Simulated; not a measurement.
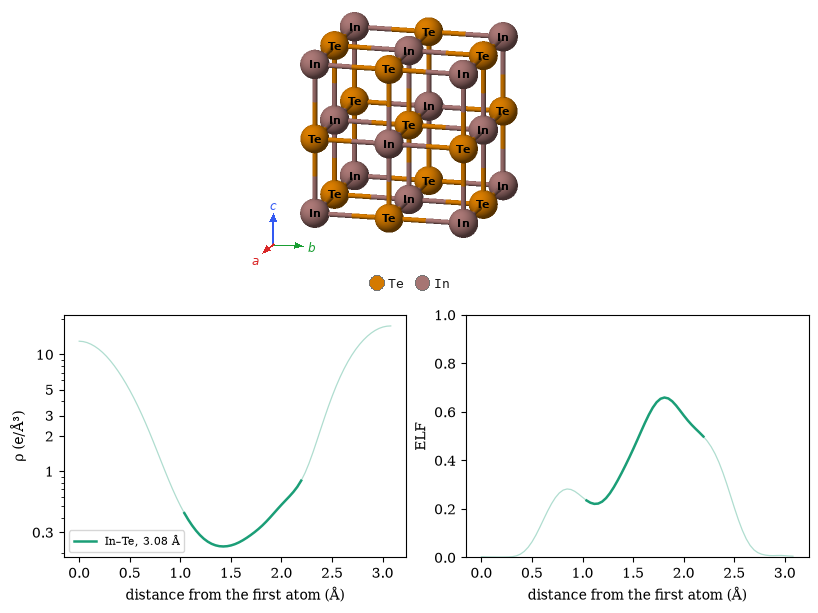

Figure 1: InTe. Valence pseudo-density and ELF along straight lines between neighbouring atoms. Thin, pale parts lie inside the atomic spheres. The structure is drawn too.

Space group Fm-3m; computed pressure about 3 GPa in this cell; the program warned that the cutoff is below the recommended one.

Level of theory: Kohn-Sham DFT of a periodic cell, PBE, built-in PAW.

The density is the valence pseudo-density of a PAW calculation; it isn't the true density close to the nuclei.

```cif
data_structure
_symmetry_space_group_name_H-M 'P 1'
_symmetry_Int_Tables_number 1
_cell_length_a 6.1600
_cell_length_b 6.1600
_cell_length_c 6.1600
_cell_angle_alpha 90.000
_cell_angle_beta 90.000
_cell_angle_gamma 90.000
_cell_volume 233.74
loop_
_atom_site_label
_atom_site_type_symbol
_atom_site_fract_x
_atom_site_fract_y
_atom_site_fract_z
_atom_site_occupancy
Te1 Te 0.50000 0.00000 0.00000 1
Te2 Te 0.00000 0.50000 0.00000 1
Te3 Te 0.00000 0.00000 0.50000 1
Te4 Te 0.50000 0.50000 0.50000 1
In1 In 0.00000 0.00000 0.00000 1
In2 In 0.50000 0.50000 0.00000 1
In3 In 0.50000 0.00000 0.50000 1
In4 In 0.00000 0.50000 0.50000 1
```

**What can be read from the curves?**

In–Te (3.08 Å): the density is about 0.24 e/Å³ at the midpoint; the ELF peaks at about 0.65 in the valence shell of Te, 1.3 Å from its nucleus, and drops to about 0.20 between the two atoms.

Cost: the PBE single point behind this (2 atoms in its input) needed 0.82 s of wall time on 2 threads of Arm Neoverse V2, with a peak memory of 0.31 GiB. Launch command: `dft run input.yaml --threads 2 --pin off --max-ram 5120MiB --backend cpu --events-out ev --progress --plain --runs-dir out`. The host was shared, so the time is rough. The program was a development build.
